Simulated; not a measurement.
# Calculations on TaC

### Relaxation

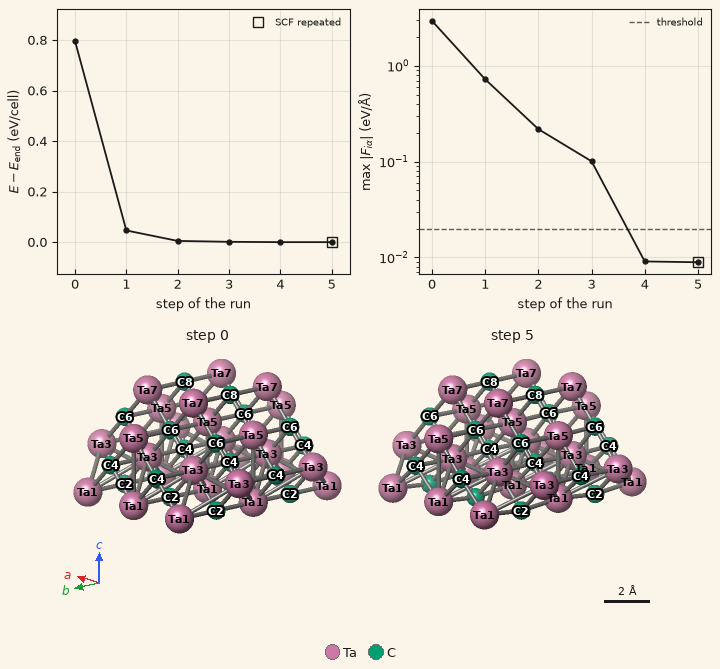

First and last geometry of a relaxation of a slab of composition TaC (cut from the Fm-3m phase), with the history of the run. A ball-and-stick model of the atoms within 5.8 Å of the atom that moves most (axes of the 2 × 2 repeat of the cell, outlined in the plane, without the vacuum), seen from a free direction.

Case: (1 1 0) slab, atoms relaxed. The slab is the (1 1 0) face of TaC.

Theory: DFT r2SCAN, scalar-relativistic, plane waves, PAW.

The input:
```yaml
crystal:
  lattice:
    - [3.1550454472, 0.0, 0.0]
    - [0.0, 4.4619080614, 0.0]
    - [0.0, 0.0, 24.4651363417]
  atoms:
    - { symbol: Ta, position: [0.5, 0.5, 0.306558684] }
    - { symbol: C, position: [0.5, 0.0, 0.306558684] }
    - { symbol: Ta, position: [0.0, 0.0, 0.3710391226] }
    - { symbol: C, position: [0.0, 0.5, 0.3710391226] }
    - { symbol: Ta, position: [0.5, 0.5, 0.4355195613] }
    - { symbol: C, position: [0.5, 0.0, 0.4355195613] }
    - { symbol: Ta, position: [0.0, 0.0, 0.5] }
    - { symbol: C, position: [0.0, 0.5, 0.5] }
    - { symbol: Ta, position: [0.5, 0.5, 0.5644804387] }
    - { symbol: C, position: [0.5, 0.0, 0.5644804387] }
    - { symbol: Ta, position: [0.0, 0.0, 0.6289608774] }
    - { symbol: C, position: [0.0, 0.5, 0.6289608774] }
    - { symbol: Ta, position: [0.5, 0.5, 0.693441316] }
    - { symbol: C, position: [0.5, 0.0, 0.693441316] }
basis:
  ecutwfc: 500
kpoints:
  mp_grid: { grid: [11, 8, 1] }
hamiltonian:
  xc: r2scan
scf:
  occupations: { method: gaussian, width: 0.1 }
output:
  forces: true
  eigenvalues: true
  write_density: true
  write_potential: true
  elf: true
  volumetric_format: npy
relax:
  adjacent_minimum: "off"
  f_tol: 0.02
  max_steps: 60
efield:
  axis: 3
  dipole_correction: true
  ramp_width: 0.04
```

Command:
```bash
dft run input.yaml --threads 2 --pin off --max-ram 5120MiB --backend cpu --events-out ev --progress --plain --runs-dir out
```

**Read the history and describe the run.**

It converged. Over 4 accepted moves (5 points after the start) the energy falls by 0.797 eV per cell of the calculation. The largest force component goes from 2.9 to 0.0089 eV/Å. 1 step only repeated the SCF at the same geometry. The largest moves relative to the structure's centre, 0.18 Å, are those of Ta1 and Ta13. Ta1 goes along the normal (+c). By element the largest moves are Ta 0.18 Å, C 0.02 Å. The cell stays as it was. Among the contacts that change: Ta1–Ta5 3.155 → 2.946 Å, Ta1–C4 2.231 → 2.090 Å, Ta1–Ta3 3.155 → 3.031 Å, Ta3–Ta7 3.155 → 3.236 Å. Among the angles between lasting bonds that change: Ta1–C2–Ta1 180.0° → 170.6°, Ta1–C4–Ta1 90.0° → 98.0°, Ta1–C4–Ta5 90.0° → 85.9°. The run took 7.6 min on 2 threads of Intel(R) Xeon(R) Platinum 8375C CPU @ 2.90GHz (Ice Lake), with other jobs on the host, peak memory 1.9 GiB.

### Relaxation

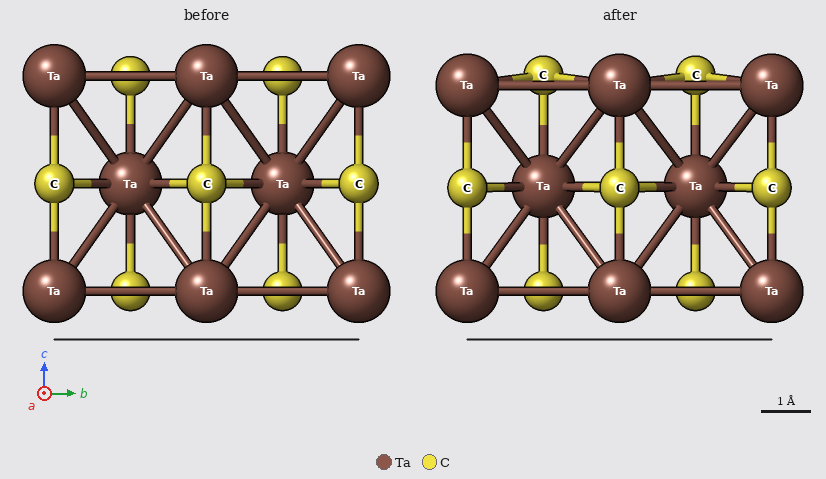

The structure of a slab of composition TaC (cut from the Fm-3m phase) before (left) and after (right) a constrained relaxation, at one scale.

A ball-and-stick model of the cell of the calculation, outlined in the plane, without the vacuum (origin shifted), seen along the a axis.

Case: clean slab, lower planes held. The slab is the (1 0 0) face of TaC. 8 atoms are held fixed.

Method: DFT PBE+D3(BJ), scalar-relativistic, plane waves, PAW. (plane-wave cutoff 420 eV; k-point mesh 3 × 3 × 1; occupations gaussian; smearing width 0.1 eV; no spin polarisation; dipole correction; atoms relaxed in a fixed cell; force threshold 0.03 eV/Å; at most 70 steps)

Describe what moved and what it gained.

Answer. Over 4 geometry steps the energy falls by 1.047 eV per cell of the calculation. Largest force component left free by the constraints: 2.4 eV/Å at the start, 0.012 eV/Å at the end. The largest moves, 0.20 Å, are those of Ta atoms. By element the largest moves are Ta 0.20 Å, C 0.09 Å. The lattice vectors keep their values. Among the contacts that change: C–Ta 2.222 → 2.117 Å, Ta–Ta 3.143 → 3.047 Å, C–Ta 2.222 → 2.290 Å, C–Ta 2.222 → 2.164 Å. Bond angles that change, for instance: Ta–C–Ta 180.0° → 169.4°, Ta–C–Ta 90.0° → 84.7°.

### A change

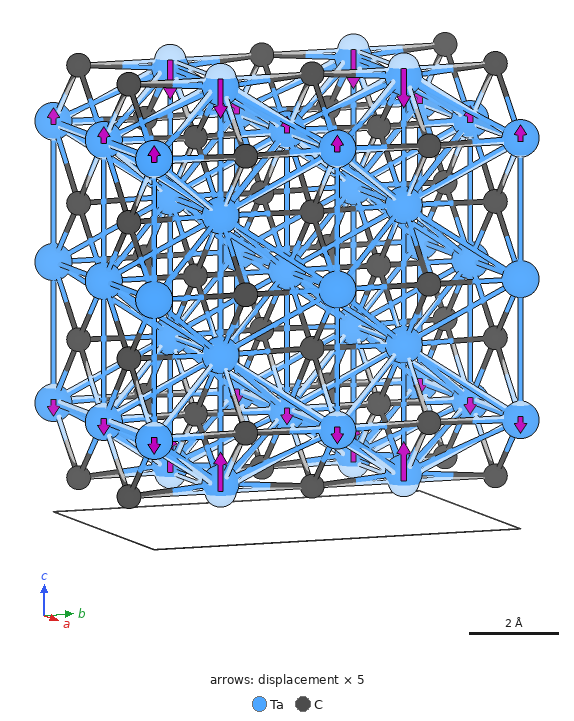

A (1 1 0) slab of TaC as cut from the relaxed bulk, drawn pale, and a changed version of it, drawn solid. The purple arrows show how the atoms are displaced, magnified 5 times. A ball-and-stick model of the 2 × 2 repeat of the cell, outlined in the plane, without the vacuum, seen slightly off an axis.

Level of theory: DFT r2SCAN, scalar-relativistic, plane waves, PAW. Settings: plane-wave cutoff 500 eV; occupations gaussian; smearing width 0.1 eV; no spin polarisation. The k-mesh is chosen for each cell (11×8×21, 11×8×1).

Question: What was done to the structure, and with what result?

Answer: The atoms of the slab are relaxed at the bulk's in-plane cell. The surface energy (mean of the two faces) falls from 3.91 to 3.46 J/m². The top spacing, between the TaC and TaC planes, goes from 1.58 to 1.43 Å (−9.1 %), the bottom one (TaC to TaC) from 1.58 to 1.43 Å (−9.1 %). The top plane rumples by 0.18 Å. The cell doesn't change. The largest moves relative to the structure's centre, 0.18 Å, are those of Ta atoms. Largest moves by element: Ta 0.18 Å, C 0.02 Å. Some distances before and after: Ta–Ta 3.155 → 2.946 to 3.236 Å, C–Ta 2.231 → 2.090 to 2.298 Å.
